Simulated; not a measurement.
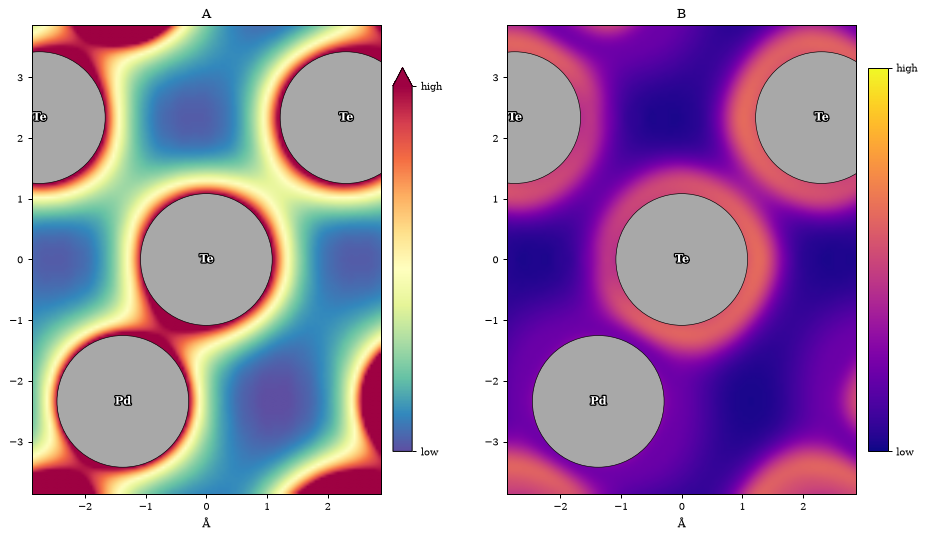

Te2Pd: 2 fields on the (110) plane of the conventional cell, with unlabelled colour scales. Grey discs cover the atomic cores.

Space group P-3m1.

Method: DFT PBE+D3(BJ), scalar-relativistic, plane waves, PAW.

Question: The panels show electron localisation function and valence pseudo-density in some order. Assign them.

Answer: Panel A: valence pseudo-density. Panel B: electron localisation function. From the grid: Te–Pd (2.71 Å): the density is about 0.41 e/Å³ at the midpoint; the ELF is about 0.45 at the midpoint and 0.25 at its lowest between the atoms; no shared electron pair shows on this line.

Run time: a run of the PBE+D3(BJ) cell relaxation behind this (3 atoms in its input) took 62 s of wall time on one thread of Intel Xeon Platinum 8488C (Sapphire Rapids). The host was shared with other jobs. The program was a development build.
